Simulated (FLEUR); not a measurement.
# A series of single points on BaTiO3

System: BaTiO3 (5 atoms in the cell).
Method: Kohn-Sham DFT of a periodic cell, PBE, all-electron, no spin polarisation (FLEUR MaX-R8.1 (later development tree)).

The 7 runs differ only in the geometry, by an even scaling of the cell at fixed fractional positions. The structure derives from an entry of the Crystallography Open Database.

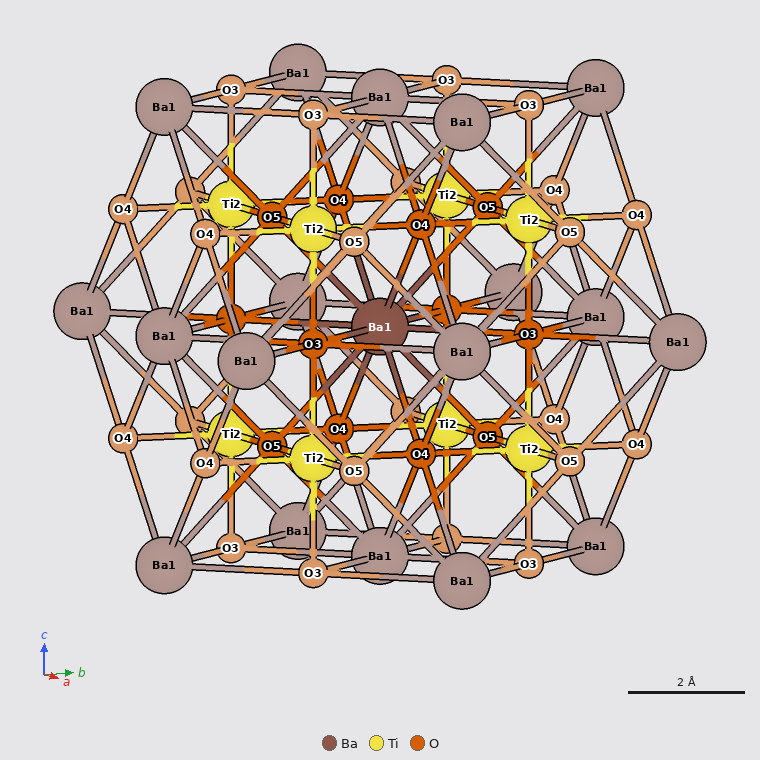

Figure 1. The structure of run 4 (ball-and-stick view of the cell of the calculation, seen slightly off an axis; neighbours outside the cell are drawn fainter; atoms are numbered from 1 in the order of the input). An atom can appear more than once, as a periodic image.

## Input of run 4
```
<?xml version="1.0" encoding="UTF-8" standalone="no"?>
<fleurInput fleurInputVersion="0.39">
   <comment>
      BaTiO3                                                                                              
   </comment>
   <calculationSetup>
      <cutoffs Kmax="5.08" Gmax="15.7" GmaxXC="15.7" numbands="0"/>
      <scfLoop itmax="60" minDistance="0.00001" maxIterBroyd="15" imix="Anderson" alpha="0.05" precondParam="0.0" spinf="2.0" sdNocoIR="T"/>
      <coreElectrons ctail="T" frcor="F" kcrel="0" coretail_lmax="0"/>
      <xcFunctional name="pbe" relativisticCorrections="F"/>
      <magnetism jspins="1"/>
      <soc l_soc="F" theta="0.0" phi="0.0" spav="F"/>
      <expertModes spex="0" secvar="F"/>
      <geometryOptimization l_f="T" forcealpha="1.0" forcemix="BFGS" epsdisp="0.0005" epsforce="0.0002"/>
      <ldaU l_linMix="F" mixParam="0.05" spinf="1.0"/>
   </calculationSetup>
   <cell>
      <bzIntegration valenceElectrons="50.0" mode="hist" fermiSmearingEnergy="0.00183747">
         <kPointListSelection listName="default-1"/>
         <!-- k-points included here -->
         <xi:include xmlns:xi="http://www.w3.org/2001/XInclude" href="kpts.xml"> </xi:include>
      </bzIntegration>
      <!-- symmetry operations included here -->
      <xi:include xmlns:xi="http://www.w3.org/2001/XInclude" href="sym.xml"> </xi:include>
      <bulkLattice scale="1.0">
         <bravaisMatrix>
            <row-1>    7.5702428551476002     0.0000000000000000     0.0000000000000000</row-1>
            <row-2>    0.0000000000000000     7.5702428551476002     0.0000000000000000</row-2>
            <row-3>    0.0000000000000000     0.0000000000000000     7.5702428551476002</row-3>
         </bravaisMatrix>
      </bulkLattice>
   </cell>
   <atomSpecies>
      <species name="Barium (Ba)" element="Ba" atomicNumber="56">
         <mtSphere radius="2.66" gridPoints="879" logIncrement="0.015"/>
         <atomicCutoffs lmax="10" lnonsphr="10"/>
         <electronConfig flipSpins="F">
            <coreConfig>(1s1/2) (2s1/2) (2p1/2) (2p3/2) (3s1/2) (3p1/2) (3p3/2) (4s1/2) (3d3/2) (3d5/2) (4p1/2) (4p3/2)</coreConfig>
            <valenceConfig>(5s1/2) (4d3/2) (4d5/2) (5p1/2) (5p3/2) (6s1/2)</valenceConfig>
         </electronConfig>
         <energyParameters s="6" p="5" d="4" f="4"/>
         <lo type="SCLO" l="0" n="5" eDeriv="0"/>
         <lo type="HELO" l="1" n="6" eDeriv="0"/>
         <lo type="HELO" l="1" n="6" eDeriv="1"/>
         <lo type="HELO" l="2" n="5" eDeriv="0"/>
         <lo type="HELO" l="2" n="5" eDeriv="1"/>
         <lo type="SCLO" l="3" n="4" eDeriv="2"/>
      </species>
      <species name="Titanium (Ti)" element="Ti" atomicNumber="22">
         <mtSphere radius="1.93" gridPoints="659" logIncrement="0.018"/>
         <atomicCutoffs lmax="8" lnonsphr="8"/>
         <electronConfig flipSpins="F">
            <coreConfig>(1s1/2) (2s1/2) (2p1/2) (2p3/2)</coreConfig>
            <valenceConfig>(3s1/2) (3p1/2) (3p3/2) (4s1/2) (3d3/2) (3d5/2)</valenceConfig>
            <stateOccupation state="(3d3/2)" spinUp="0.400000" spinDown="0.400000"/>
            <stateOccupation state="(3d5/2)" spinUp="0.600000" spinDown="0.600000"/>
         </electronConfig>
         <energyParameters s="4" p="4" d="3" f="4"/>
         <lo type="SCLO" l="0" n="3" eDeriv="0"/>
         <lo type="SCLO" l="1" n="3" eDeriv="0"/>
         <lo type="SCLO" l="1" n="3" eDeriv="1"/>
         <lo type="SCLO" l="2" n="3" eDeriv="2"/>
         <lo type="SCLO" l="3" n="4" eDeriv="2"/>
      </species>
      <species name="Oxygen (O)" element="O" atomicNumber="8">
         <mtSphere radius="1.47" gridPoints="503" logIncrement="0.021"/>
         <atomicCutoffs lmax="8" lnonsphr="8"/>
         <electronConfig flipSpins="F">
            <coreConfig>(1s1/2)</coreConfig>
            <valenceConfig>(2s1/2) (2p1/2) (2p3/2)</valenceConfig>
            <stateOccupation state="(2p1/2)" spinUp="0.666667" spinDown="0.666667"/>
            <stateOccupation state="(2p3/2)" spinUp="1.333333" spinDown="1.333333"/>
         </electronConfig>
         <energyParameters s="2" p="2" d="3" f="4"/>
         <lo type="SCLO" l="0" n="2" eDeriv="2"/>
         <lo type="SCLO" l="1" n="2" eDeriv="2"/>
         <lo type="SCLO" l="2" n="3" eDeriv="2"/>
      </species>
   </atomSpecies>
   <atomGroups>
      <atomGroup species="Barium (Ba)">
         <relPos label="                   1">1.000/2.000 1.000/2.000 1.000/2.000</relPos>
         <force calculate="T" relaxXYZ="TTT"/>
      </atomGroup>
      <atomGroup species="Titanium (Ti)">
         <relPos label="                   2">.0000000000 .0000000000 .0000000000</relPos>
         <force calculate="T" relaxXYZ="TTT"/>
      </atomGroup>
      <atomGroup species="Oxygen (O)">
         <relPos label="                   3">.0000000000 .0000000000 1.000/2.000</relPos>
         <relPos label="                   4">.0000000000 1.000/2.000 .0000000000</relPos>
         <relPos label="                   5">1.000/2.000 .0000000000 .0000000000</relPos>
         <force calculate="T" relaxXYZ="TTT"/>
      </atomGroup>
   </atomGroups>
   <output dos="F" band="F" slice="F">
      <checks vchk="F" cdinf="F"/>
      <bandDOS minEnergy="-.5*Htr" maxEnergy="0.5*Htr" sigma="0.015" storeEVData="T"/>
      <vacuumDOS vacdos="F" integ="F" star="F" nstars="0" locx1="0.0" locy1="0.0" locx2="0.0" locy2="0.0" nstm="0" tworkf="0.0"/>
      <unfoldingBand unfoldBand="F" supercellX="1" supercellY="1" supercellZ="1"/>
      <plotting iplot="0" polar="F">
         <plot TwoD="T" vec1="  1.0  0.0  0.0" vec2="  0.0  1.0  0.0" vec3="  0.0  0.0  1.0" zero="  0.0  0.0  0.0" file="plot"/>
      </plotting>
      <chargeDensitySlicing numkpt="0" minEigenval="0.0" maxEigenval="0.0" nnne="0" pallst="F"/>
      <specialOutput eonly="F"/>
      <moessbauerParams electricFieldGradient="T" isomerShift="T" coreHyperfine="T" valenceHyperfine="T"/>
      <magneticCircularDichroism mcd="F" energyLo="-10.0" energyUp="0.0"/>
   </output>
  <!-- We include the file relax.xml here to enable relaxations (see documentation) -->
  <xi:include xmlns:xi="http://www.w3.org/2001/XInclude" href="relax.xml"> <xi:fallback/> </xi:include>
</fleurInput>
```

Command:
```bash
inpgen -f crystal.txt -profile fastHighL; mpirun -n 4 fleur_MPI -pe_per_kpt 1
```

Run 3 has the same physical settings and fractional positions; its lattice vectors (Å) are:
```
   3.979113    0.000000    0.000000
   0.000000    3.979113    0.000000
   0.000000    0.000000    3.979113
```

## Results, with one run withheld

| run | volume per atom (Å³) | free energy per atom, from the lowest run given (meV) | gap on the mesh (eV) |
| --- | --- | --- | --- |
| 1 | 12.086 | 35.36 | 1.97 |
| 2 | 12.343 | 16.90 | 1.95 |
| 3 | 12.601 | ? | ? |
| 4 | 12.858 | 0.00 | 1.86 |
| 5 | 13.115 | 0.03 | 1.81 |
| 6 | 13.372 | 4.95 | 1.77 |
| 7 | 13.629 | 14.28 | 1.73 |

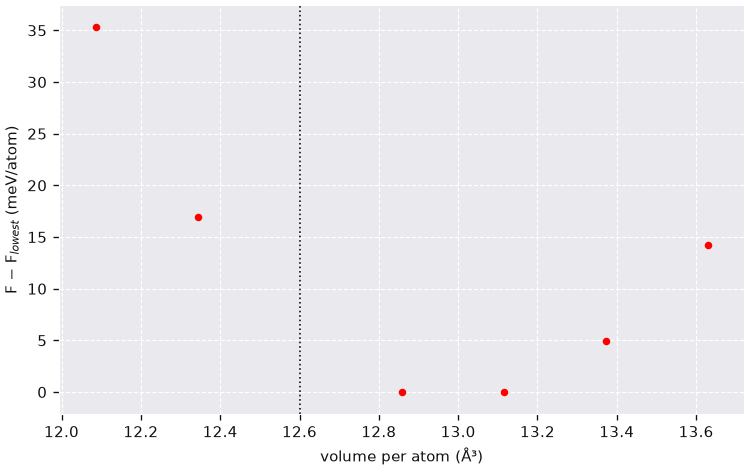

Figure 2. Free energy per atom of the runs given; the dotted line marks run 3.

Fit the runs given and predict run 3.

A cubic polynomial in V^(−2/3) (the Birch–Murnaghan form), fitted to the 6 runs given, misses them by at most 0.04 meV per atom. With x = V^(−2/3) − 0.18198 Å⁻², it reads F = −0.24688 + 850.75 x + 4.5494e+05 x² + 9.8372e+05 x³ (meV per atom). At run 3 it gives 5.35 meV per atom, and the run itself gives 5.35. The fit has its minimum at 12.982 Å³ per atom, where V d²F/dV² gives 163 GPa: the bulk modulus at this level, since symmetry fixes the shape and the positions. The gap on the mesh goes, without turning, from 1.97 eV in run 1 to 1.73 eV in run 7; run 3 has 1.90 eV. These are gaps of this functional on this mesh, which can miss the band edges; they aren't the measured gap.

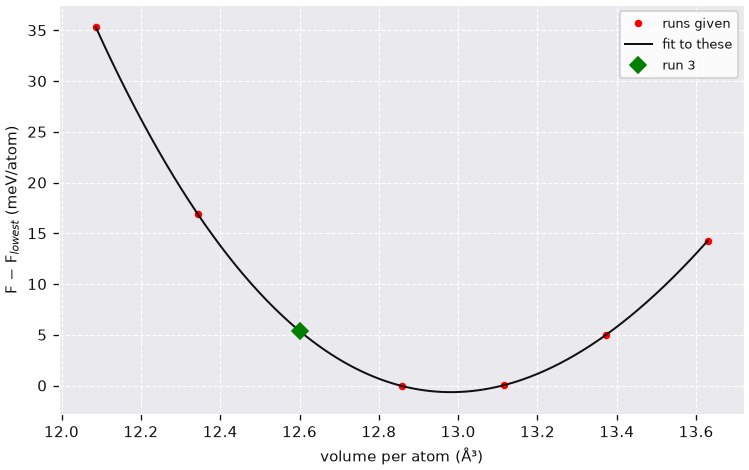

Figure 3. The fit and the withheld run.

## Output (run 3)
```
Welcome to FLEUR        (www.flapw.de)
      MaX-Release 8.1          (www.max-centre.eu)

 ========== k-point set info ==========
 Selected k-point list: default-1
 k-point list type: mesh
 7 x 7 x 7
 Number of k points: 20

 ------------Calculation Setup---------------------------
 Number of MPI-tasks      :            4
 Number of PE/node        :            4
 Number of OMP-threads    :            1
 Using exactly            1  PE per kpt
 Using exactly            1  PE per kpt
 Using exactly            1  PE per kpt
 Using exactly            1  PE per kpt
 k-points in parallel     :            4
 pe's per k-point         :            1
 No of k-point loops      :            5
 Eigenvalue solver        :       lapack
 Number of basis functions:         1166
 Approximate size of matrices (H+S) per k-point:         0.020 GB
 --------------------------------------------------------

 Iteration:     1   Distance:      28.86060710 me/bohr^3

 Iteration:     2   Distance:      23.98496746 me/bohr^3

 Iteration:     3   Distance:       8.40853028 me/bohr^3

 Iteration:     4   Distance:       7.66617160 me/bohr^3

 Iteration:     5   Distance:       5.11499455 me/bohr^3

 Iteration:     6   Distance:       2.54702291 me/bohr^3

 Iteration:     7   Distance:       0.87664516 me/bohr^3

 Iteration:     8   Distance:       0.49006651 me/bohr^3

 Iteration:     9   Distance:       0.08248674 me/bohr^3

 Iteration:    10   Distance:       0.05180419 me/bohr^3

 Iteration:    11   Distance:       0.02883443 me/bohr^3

 Iteration:    12   Distance:       0.02472198 me/bohr^3

 Iteration:    13   Distance:       0.00137847 me/bohr^3

 Iteration:    14   Distance:       0.00082823 me/bohr^3

 Iteration:    15   Distance:       0.00119930 me/bohr^3

 Iteration:    16   Distance:       0.00089571 me/bohr^3

 Iteration:    17   Distance:       0.00024999 me/bohr^3

 Iteration:    18   Distance:       0.00020936 me/bohr^3

 Iteration:    19   Distance:       0.00011707 me/bohr^3

 Iteration:    20   Distance:       0.00002657 me/bohr^3

 Iteration:    21   Distance:       0.00001023 me/bohr^3

 Iteration:    22   Distance:       0.00000740 me/bohr^3

 ********************************************************************
 Run finished successfully
 Stop message:
   all done
 ********************************************************************
```

Wall-clock times with 5 atoms in the input: PBE equation of state (6 runs), 75 to 94 s each; PBE single point, 1.7 min. They ran on 4 MPI ranks of Arm Neoverse V1. This isn't a like-for-like benchmark. The hosts were shared with other jobs, which can slow a run.
